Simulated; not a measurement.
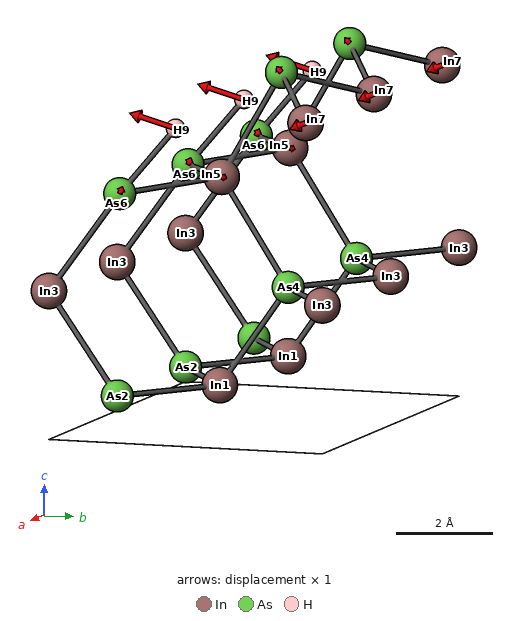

A constrained relaxation of a slab of composition In4As4H (cut from the F-43m phase). The starting structure is drawn; red arrows show the displacements, at their true length.

The picture is a ball-and-stick view of the 2 × 1 repeat of the cell, outlined in the plane, without the vacuum, seen slightly off an axis.

Case: H put at a hollow As-As-In site. The slab is the (1 1 0) face of InAs with H on it. 4 atoms are held fixed.

Theory: DFT PBEsol, scalar-relativistic, plane waves, PAW. Set-up: plane-wave cutoff 420 eV; k-point mesh 7 × 5 × 1; occupations gaussian; smearing width 0.1 eV; no spin polarisation; dipole correction; atoms relaxed in a fixed cell; force threshold 0.03 eV/Å; at most 70 steps.

What happened in the run?

Answer. The atom that moves furthest is the H atom (1.09 Å at 75° to the normal (+c side)). Largest moves by element: H 1.09 Å, In 0.41 Å, As 0.19 Å. The cell stays as it was. Some distances before and after: As–H 1.909 → 1.561 Å, As–In 2.663 → 2.844 Å, As–In 2.593 → 2.762 Å, As–In 2.711 → 2.619 Å. Among the angles between lasting bonds that change: In–As–H 175.7° → 148.9°, In–As–H 89.4° → 64.6°, In–As–H 65.8° → 88.9°. The energy falls by 0.549 eV per cell of the calculation in 12 accepted moves (13 points after the start). Largest force component left free by the constraints: 0.89 eV/Å at the start, 0.0078 eV/Å at the end. The line search rejected the trial step at point 2 of the run, counted from 0. The run took 7 min on 2 threads of Intel(R) Xeon(R) Platinum 8488C (Sapphire Rapids), with other jobs on the host, peak memory 1.2 GiB.

Limits of the set-up: the periodic images lie only 4.3 Å apart, so the values are limited by the cell's size.
